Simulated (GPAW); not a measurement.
# SnTe (Pm-3m) in GPAW: single point with PBE

Aim: the single point of SnTe with PBE.

Everything below comes from runs of GPAW 26.7.0. Logs are shortened: lines on timing, memory, paths and dates and some standing lists are left out, and cuts for length are marked. The log counts tension as positive stress, the text compression.

### 1 The crystal as given

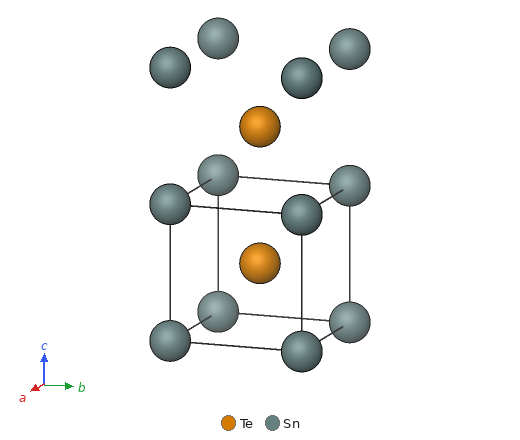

The structure, seen slightly off an axis (tellurium orange, tin teal).

Measurements of this composition are mostly on another form, of space group No. 225.

### 2 Single point, PBE

File run.py:

```python
from ase.dft.bandgap import bandgap
from ase.io import read, write
from ase.units import GPa
from gpaw import GPAW, PW

atoms = read('SnTe.cif')

calc = GPAW(mode=PW(450),
            xc='PBE',
            kpts={'size': (6, 6, 6), 'gamma': True},
            occupations={'name': 'fermi-dirac', 'width': 0.05},
            nbands=19,
            maxiter=120,
            txt='gpaw.txt')
atoms.calc = calc
energy = atoms.get_potential_energy()
forces = atoms.get_forces()
stress = atoms.get_stress()
calc.write('gs.gpw')
write('result.traj', atoms)
print(f'Energy: {energy:.6f} eV')
print('Forces (eV/A):')
print(forces.round(4))
print('Stress (GPa):', (stress / GPa).round(3))
print('Fermi level:', round(calc.get_fermi_level(), 4), 'eV')
print(f'Gap: {bandgap(calc)[0]:.4f} eV, direct: {bandgap(calc, direct=True)[0]:.4f} eV')
```

File SnTe.cif:

```cif
data_SnTe
_cell_length_a 3.90470000
_cell_length_b 3.90470000
_cell_length_c 3.90470000
_cell_angle_alpha 90.00000000
_cell_angle_beta 90.00000000
_cell_angle_gamma 90.00000000
_space_group_name_H-M_alt 'P1'
_space_group_name_Hall 'P 1'
_space_group_IT_number 1
loop_
_space_group_symop_operation_xyz
'x,y,z'
loop_
_atom_site_label
_atom_site_type_symbol
_atom_site_symmetry_multiplicity
_atom_site_Wyckoff_symbol
_atom_site_fract_x
_atom_site_fract_y
_atom_site_fract_z
_atom_site_occupancy
Te1 Te 1 a 0.5000000000 0.5000000000 0.5000000000 1
Sn1 Sn 1 a 0.0000000000 0.0000000000 0.0000000000 1
```

Potentials or basis: GPAW PAW data sets (gpaw-data 1.2.1), pw.

Started as:

```sh
OMP_NUM_THREADS=1 python run.py
```

gpaw.txt:

```text
__  _  _
 | _ |_)|_||  |
 |__||  | ||/\| - 26.7.0

Input parameters:
  mode=PW(ecut=450.00000000000006),
  kpts=MonkhorstPack(size=(6, 6, 6), gamma=True),
  maxiter=120,
  nbands=19,
  occupations=Occupations(name='fermi-dirac', width=0.05),
  xc=XC(name='PBE')

Diagonalizing LCAO Hamiltonian
Converting LCAO to pw mode
   .---------.
  /|         |
 * |         |
 | |   Te    |
 | |         |
 | .---------.
 |/         /
 Sn--------*

Atoms  # Å, Bohr magnetons
|   | symbol |        x |        y |        z |    initial magnetic moments |
|---|--------|----------|----------|----------|-----------------------------|
| 0 |     Te | 1.952350 | 1.952350 | 1.952350 | ( 0.0000,  0.0000,  0.0000) |
| 1 |     Sn | 0.000000 | 0.000000 | 0.000000 | ( 0.0000,  0.0000,  0.0000) |

Unit cell  # Å
| periodic |        x |        y |        z |  lengths |    angles |
|----------|----------|----------|----------|----------|-----------|
|      yes | 3.904700 | 0.000000 | 0.000000 | 3.904700 | 90.000000 |
|      yes | 0.000000 | 3.904700 | 0.000000 | 3.904700 | 90.000000 |
|      yes | 0.000000 | 0.000000 | 3.904700 | 3.904700 | 90.000000 |

Number of symmetries: 48
Symmetry operations  # r_c * U_cc + t_c -> r_c
|    | kind |            matrix            |
|----|------|------------------------------|
|  0 |  E   |  1, 0, 0,  0, 1, 0,  0, 0, 1 |
|  1 |  σ   |  1, 0, 0,  0, 1, 0,  0, 0,-1 |
|  2 |  σ   |  1, 0, 0,  0, 0, 1,  0, 1, 0 |
|  3 |  C4  |  1, 0, 0,  0, 0, 1,  0,-1, 0 |
|  4 |  C4  |  1, 0, 0,  0, 0,-1,  0, 1, 0 |
|  5 |  σ   |  1, 0, 0,  0, 0,-1,  0,-1, 0 |
|  6 |  σ   |  1, 0, 0,  0,-1, 0,  0, 0, 1 |
|  7 |  C2  |  1, 0, 0,  0,-1, 0,  0, 0,-1 |
|  8 |  σ   |  0, 1, 0,  1, 0, 0,  0, 0, 1 |
|  9 |  C2  |  0, 1, 0,  1, 0, 0,  0, 0,-1 |
| 10 |  C3  |  0, 1, 0,  0, 0, 1,  1, 0, 0 |
| 11 |  S6  |  0, 1, 0,  0, 0, 1, -1, 0, 0 |
| 12 |  S6  |  0, 1, 0,  0, 0,-1,  1, 0, 0 |
| 13 |  C3  |  0, 1, 0,  0, 0,-1, -1, 0, 0 |
| 14 |  C4  |  0, 1, 0, -1, 0, 0,  0, 0, 1 |
| 15 |  S4  |  0, 1, 0, -1, 0, 0,  0, 0,-1 |
| 16 |  C3  |  0, 0, 1,  1, 0, 0,  0, 1, 0 |
| 17 |  S6  |  0, 0, 1,  1, 0, 0,  0,-1, 0 |
| 18 |  σ   |  0, 0, 1,  0, 1, 0,  1, 0, 0 |
| 19 |  C4  |  0, 0, 1,  0, 1, 0, -1, 0, 0 |
| 20 |  C2  |  0, 0, 1,  0,-1, 0,  1, 0, 0 |
| 21 |  S4  |  0, 0, 1,  0,-1, 0, -1, 0, 0 |
| 22 |  S6  |  0, 0, 1, -1, 0, 0,  0, 1, 0 |
| 23 |  C3  |  0, 0, 1, -1, 0, 0,  0,-1, 0 |
| 24 |  S6  |  0, 0,-1,  1, 0, 0,  0, 1, 0 |
| 25 |  C3  |  0, 0,-1,  1, 0, 0,  0,-1, 0 |
| 26 |  C4  |  0, 0,-1,  0, 1, 0,  1, 0, 0 |
| 27 |  σ   |  0, 0,-1,  0, 1, 0, -1, 0, 0 |
| 28 |  S4  |  0, 0,-1,  0,-1, 0,  1, 0, 0 |
| 29 |  C2  |  0, 0,-1,  0,-1, 0, -1, 0, 0 |
| 30 |  C3  |  0, 0,-1, -1, 0, 0,  0, 1, 0 |
| 31 |  S6  |  0, 0,-1, -1, 0, 0,  0,-1, 0 |
| 32 |  C4  |  0,-1, 0,  1, 0, 0,  0, 0, 1 |
| 33 |  S4  |  0,-1, 0,  1, 0, 0,  0, 0,-1 |
| 34 |  S6  |  0,-1, 0,  0, 0, 1,  1, 0, 0 |
| 35 |  C3  |  0,-1, 0,  0, 0, 1, -1, 0, 0 |
| 36 |  C3  |  0,-1, 0,  0, 0,-1,  1, 0, 0 |
| 37 |  S6  |  0,-1, 0,  0, 0,-1, -1, 0, 0 |
| 38 |  σ   |  0,-1, 0, -1, 0, 0,  0, 0, 1 |
| 39 |  C2  |  0,-1, 0, -1, 0, 0,  0, 0,-1 |
| 40 |  σ   | -1, 0, 0,  0, 1, 0,  0, 0, 1 |
| 41 |  C2  | -1, 0, 0,  0, 1, 0,  0, 0,-1 |
| 42 |  C2  | -1, 0, 0,  0, 0, 1,  0, 1, 0 |
| 43 |  S4  | -1, 0, 0,  0, 0, 1,  0,-1, 0 |
| 44 |  S4  | -1, 0, 0,  0, 0,-1,  0, 1, 0 |
| 45 |  C2  | -1, 0, 0,  0, 0,-1,  0,-1, 0 |
| 46 |  C2  | -1, 0, 0,  0,-1, 0,  0, 0, 1 |
| 47 |  i   | -1, 0, 0,  0,-1, 0,  0, 0,-1 |

BZ-sampling:
  Number of BZ points: 216
  Number of IBZ points: 20
[... 60 lines left out ...]
    |   5s |  2.000 |     -15.089 |    1.180 |
    |   5p |  4.000 |      -5.955 |    1.196 |
    |    s |        |      12.123 |    1.180 |
    |    p |        |      21.256 |    1.196 |
    |    d |        |       0.000 |    1.238 |

    Using partial waves for Te as LCAO basis

  Sn:
    name:    Tin
    Z:       50.0
    valence: 14
    core:    36
    charge:  0.0  # [|e|]
    compensation charges:
      type: gauss
      rc: 0.38  # [Å]
      lmax: 2
    cutoffs:
      filter: 2.23  # [Å]
      core: 2.35  # [Å]
    projectors
    | kind |    occ | energy [eV] | rcut [Å] |
    |------|--------|-------------|----------|
    |   5s |  2.000 |     -10.538 |    1.201 |
    |   5p |  2.000 |      -3.696 |    1.270 |
    |   4d | 10.000 |     -25.845 |    1.185 |
    |    s |        |      16.674 |    1.201 |
    |    p |        |      23.515 |    1.270 |
    |    d |        |       1.367 |    1.185 |

    Using partial waves for Sn as LCAO basis

Reference energy: -352801.376741  # eV

eigensolver:
  PPCG
  Converge bands: occupied
  niter=2

density mixing:
  MSR1-Mixer
  Pratt-step length: 0.05
  Maximum mixing coefficient: 0.75
  Old densities: 10
  SVD Regularization: 0.005
  Good broyden scale: 1.0
  Trust region scale: 1.0
  Backstep threshold: 4.0
  History deletion threshold: 6.0
  Fourier metric: weight=20.0, sigma=0.015

occupation numbers:
  Fermi-Dirac:
    width: 0.0500  # eV

poisson solver:
  ecut: 3600.0000000000005  # eV

xc functional:
  name: PBE with 2 nearest neighbor stencil

convergence criteria:
- Maximum [total energy] change in last 3 cyles: 0.0005 eV / valence electron
- Maximum integral of absolute [dens]ity change: 0.0001 electrons / valence electron
- Maximum integral of absolute [eigenst]ate change: 4e-08 eV^2 / valence electron
maximum number of iterations: 120

SCF iterations
|iter     | |      energy | eigst |  dens |
|---------|-|-------------|-------|-------|
|iter:   1| |   -7.386267 | -0.26 |       |
|iter:   2| |   -7.367931 | -2.35 | -1.45 |
|iter:   3| |   -7.303637 | -2.67 | -1.49 |
|iter:   4| |   -7.303981 | -4.36 | -2.06 |
|iter:   5| |   -7.304030c| -4.98 | -2.47 |
|iter:   6| |   -7.304048c| -6.13 | -3.26 |
|iter:   7| |   -7.304051c| -7.40 | -4.01c|
|iter:   8| |   -7.304051c| -8.14c| -4.90c|

Converged in 8 steps
Energy contributions relative to reference atoms: (reference = -352801.376741)

Energy contributions:
  Kinetic:           9.742836
  Coulomb:         -10.180772
  Zero:              0.179645
  External:          0.000000
  Xc:               -7.041179
  Entropy:          -0.009162
  Spinorbit:         0.000000
  ----------------------------
  Free energy:      -7.308632
  Extrapolated:     -7.304051

dipole moment: (-13.240168, -13.240168, -13.240168)  # |e|*Ang

Fermi level: 6.519
Eigenvalues  # (at kpt = [0.000, 0.000, 0.000])
| band index |      eig [eV] | occ [0-2] |
|------------|---------------|-----------|
|          0 |       -15.076 |     2.000 |
|        ... |               |           |
|          2 |       -15.040 |     2.000 |
|          3 |       -15.040 |     2.000 |
|          4 |       -15.040 |     2.000 |
|          5 |        -5.758 |     2.000 |
|          6 |         1.232 |     2.000 |
|          7 |         4.802 |     2.000 |
[... 9 lines left out ...]
|         17 |        17.577 |     0.000 |
|         18 |        18.152 |     0.000 |

No gap
No difference between direct/indirect transitions

Forces  # eV/Ang
|       x |       y |       z |
|---------|---------|---------|
| 0.00000 | 0.00000 | 0.00000 |  # Te   0
| 0.00000 | 0.00000 | 0.00000 |  # Sn   1

Stress tensor  # eV/Ang^3
|         x |         y |        z |
|-----------|-----------|----------|
|  0.007731 | -0.000000 | 0.000000 |
| -0.000000 |  0.007731 | 0.000000 |
|  0.000000 |  0.000000 | 0.007731 |

# Writing to gs.gpw (mode='')
```

It took 5.4 s on 1 thread of Arm Neoverse V2, shared host; peak memory 0.14 GiB.

Results:

| Quantity | Value |
| --- | --- |
| Free energy | -7.3086 eV |
| Pressure | -1.2 GPa |
| Band gap on the k mesh | none (metal or under the smearing width) |

Caveat: the cutoff is short for stress and forces, so pressures can be off by a GPa or more. The run has no spin-orbit coupling, so splittings on Te are missing.
